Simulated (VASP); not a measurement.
System: rocksalt MgSe, space group Fm-3m, 2 atoms in the primitive cell; cubic a = 5.451 Å. Starting point: PBE, VASP PAW PBE potentials, release 64 (Se_GW, Mg_GW), no spin polarisation, no spin-orbit coupling, 4×4×4 k mesh, 450 eV cutoff, Gaussian smearing of 0.01 eV (VASP 6.6.1). Many-body step: G0W0 with GW iterations 1, cutoff of the response function 170 eV, frequency points 50 and empty bands 30.

In PBE the smallest gap over these k points is 1.77 eV, with direct gaps of 2.57 eV at Γ, 3.56 eV at X and 4.39 eV at L.

**What does G0W0 give?**

Over the k points that were corrected, the smallest gap goes from 1.77 eV in PBE (Γ to X) to 2.77 eV in G0W0 (Γ to X), a change of +1.00 eV (+57 %). Counted from the valence top, the lowest empty level moves by +1.21 eV at Γ, +1.00 eV at X and +0.96 eV at L; over the 8 points that were corrected the shifts run from +0.96 to +1.21 eV: a spread of 0.25 eV on a mean of 1.06 eV, so one scissor shift describes this level only roughly. The top filled level also moves against the valence top, by −0.19 eV at X. Down to 5.0 eV under the top, the filled levels drop by about 0.07 eV more for each eV of depth, so the valence band is stretched by about 7 %.

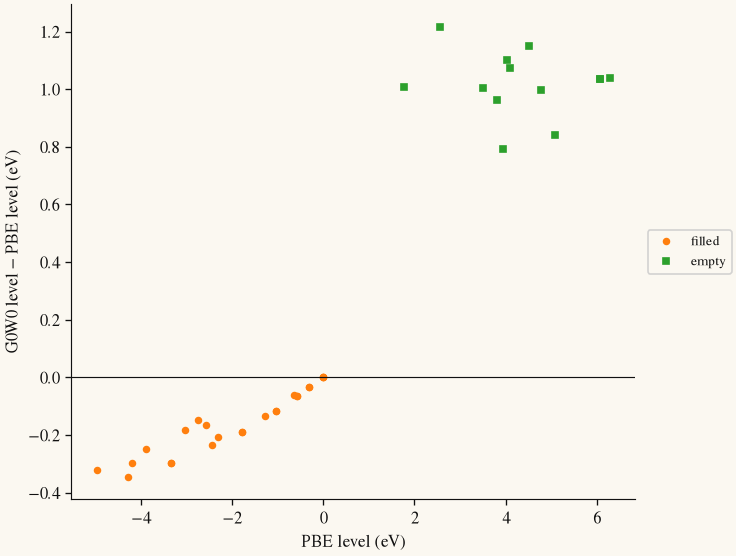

Change of each level from PBE to G0W0 against its PBE energy, both sets counted from their own valence top.

```csv
k point,PBE direct gap (eV),G0W0 direct gap (eV)
Γ,2.57,3.78
X,3.56,4.76
L,4.39,5.41
```

The k mesh is coarse (spacing up to 0.50 Å⁻¹), so the values aren't converged. Bands, screening cutoff and mesh are small and nothing is extrapolated, so the quasiparticle values aren't converged. Spin-orbit coupling is left out, which matters for Se. The cell was derived from a database entry in an earlier step, so it needn't be the measured one.

The VASP run behind this (2 atoms in its input) took 40 s (wall time) on one MPI rank of Intel Xeon Platinum 8559C (Emerald Rapids). Launch command: `mpirun -np 1 vasp_std > vasp.out`. The host was shared with other jobs.
